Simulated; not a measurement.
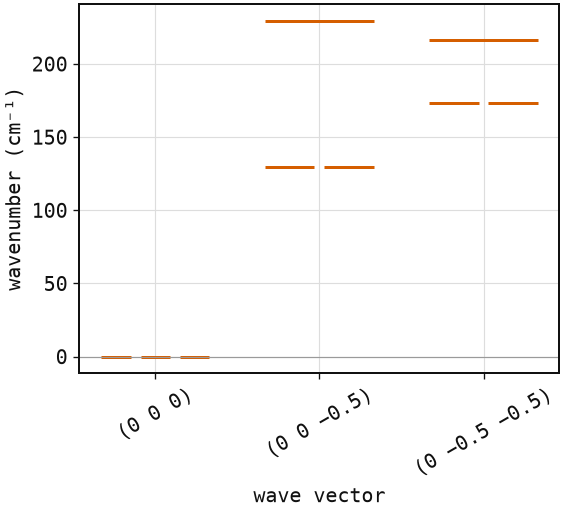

Figure. Phonon frequencies at several wave vectors (in fractions of the reciprocal vectors of the given cell) for Rh, space group Fm-3m (No. 225). Imaginary frequencies are drawn as negative.

No frequency is imaginary, so the structure is stable to these displacements at the wave vectors computed. The highest mode among the wave vectors computed lies at 229.4 cm⁻¹, at (0 0 −0.5).

How it was computed, with an electronic-structure code: harmonic phonon frequencies at the irreducible points of a q mesh with atoms at rest in the given cell, q in fractions of the reciprocal cell vectors, no long-range term at q = 0, imaginary frequencies are negative, the first points where there are many; plane waves with PAW datasets. Level: PBE, no spin polarisation.

- wave cutoff: 420 eV
- k mesh: 20×20×20
- occupations: Fermi–Dirac
- smearing width: 0.15 eV
- pressure: 0 GPa
- phonon method: linear response
- q mesh: 2×2×2

The given structure:
```
CELL_PARAMETERS angstrom
0.00000 1.91755 1.91755
1.91755 0.00000 1.91755
1.91755 1.91755 0.00000
ATOMIC_POSITIONS crystal
Rh 0.00000 0.00000 0.00000
```

Caveats: metal sensitive to the k mesh.

Time and hardware: the PBE phonon run behind this took 48 s (wall time) on one thread of Intel Xeon 6975P-C (Granite Rapids), with a peak memory of 1.2 GiB. Command: `dft run input.yaml --threads 1 --pin off --max-ram 3072MiB --backend cpu --events-out ev --progress --plain --runs-dir out`. The host was shared, and the program was a development build.
